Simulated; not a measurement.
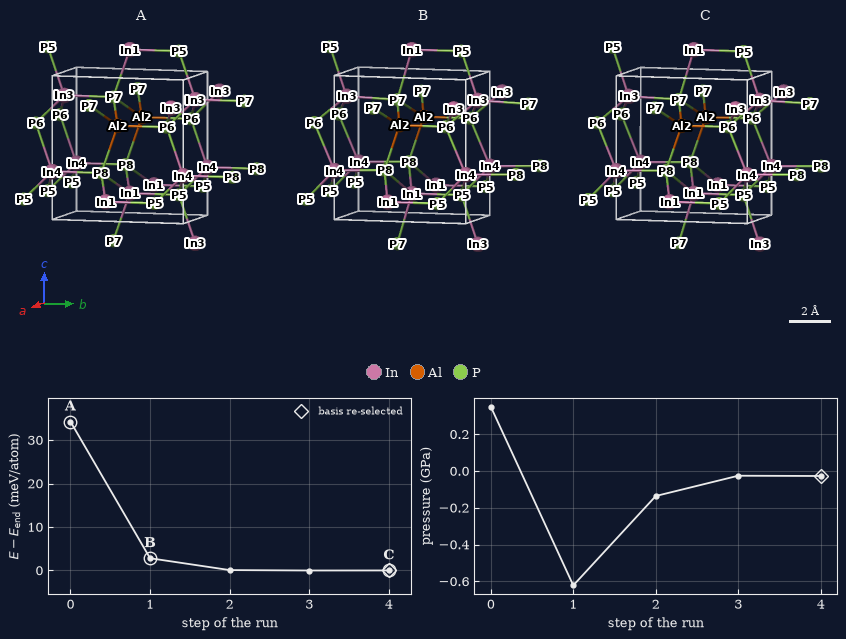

Frames of a relaxation of solid AlIn₃P₄ (set up in Pm), marked on the history of the run. Style: ball-and-stick. Shown: the cell of the calculation, slightly off an axis.

Case: 1 of 4 In sites taken by Al, cell and atoms relaxed.

Theory: DFT PBE, scalar-relativistic, plane waves, PAW.

Input
```yaml
crystal:
  lattice:
    - [2.0636182669, 3.5742916857, 0.0]
    - [0.0, 0.0, 6.7717591773]
    - [6.1908548007, -3.5742916858, 0.0]
  atoms:
    - { symbol: In, position: [0.5, 0.5000961422, 0.1666666667] }
    - { symbol: Al, position: [1.0, 0.5000961422, 0.6666666667] }
    - { symbol: In, position: [0.5, 9.61422e-05, 0.8333333333] }
    - { symbol: In, position: [0.0, 9.61422e-05, 0.3333333333] }
    - { symbol: P, position: [0.5, 0.8749048578, 0.1666666667] }
    - { symbol: P, position: [1.0, 0.8749048578, 0.6666666667] }
    - { symbol: P, position: [0.5, 0.3749048578, 0.8333333333] }
    - { symbol: P, position: [0.0, 0.3749048578, 0.3333333333] }
basis:
  ecutwfc: 420
kpoints:
  mp_grid: { grid: [10, 6, 6] }
hamiltonian:
  xc: pbe
scf:
  occupations: { method: gaussian, width: 0.01 }
output:
  forces: true
  stress: true
  eigenvalues: true
relax:
  adjacent_minimum: "off"
  f_tol: 0.015
  max_steps: 60
  cell: { stress_tol: 0.15 }
```

Launched with:
```bash
dft run input.yaml --threads 1 --pin off --max-ram 2560MiB --backend cpu --events-out ev --progress --plain --runs-dir out
```

Q: What happens along the run?

A: Over 3 accepted moves (4 points after the start) the energy falls by 34.3 meV per atom. The largest force component goes from 1.2 to 0.0079 eV/Å. The pressure goes from 0.35 to −0.03 GPa. The SCF was repeated once at an unchanged geometry on a basis and grid sized afresh for the cell, which shifted the energy by less than 0.05 meV per atom at most. The atom that moves furthest relative to the cell is P6 (0.15 Å roughly along −b). Largest moves by element: P 0.15 Å, In 0.04 Å, Al 0.01 Å. The volume changes by −0.2 %, with a 4.127 → 4.121 Å (−0.2 %), b 6.772 → 6.771 Å (0.0 %), c 7.149 → 7.144 Å (−0.1 %). Some distances before and after: Al2–P6 2.538 → 2.400 Å, Al2–P8 2.529 → 2.398 Å, In1–P7 2.529 → 2.613 Å, Al2–P7 2.529 → 2.447 Å. Among the angles between lasting bonds that change: P7–Al2–P7 109.4° → 114.7°, Al2–P7–Al2 109.4° → 114.7°, In3–P6–In4 109.4° → 104.8°. The space group stays Pm (No. 6). Cost: 7.7 min on 1 thread of Intel(R) Xeon(R) Platinum 8259CL CPU @ 2.50GHz (Skylake/Cascade Lake), with other jobs on the host, peak memory 0.96 GiB. Energy changes below include the shifts from bases selected anew. From step 0 to 1: P6 moves most (0.18 Å), volume +0.6 %, energy −31.4 meV per atom. From step 1 to 4: P7 moves most (0.03 Å), volume −0.9 %, energy −2.8 meV per atom.
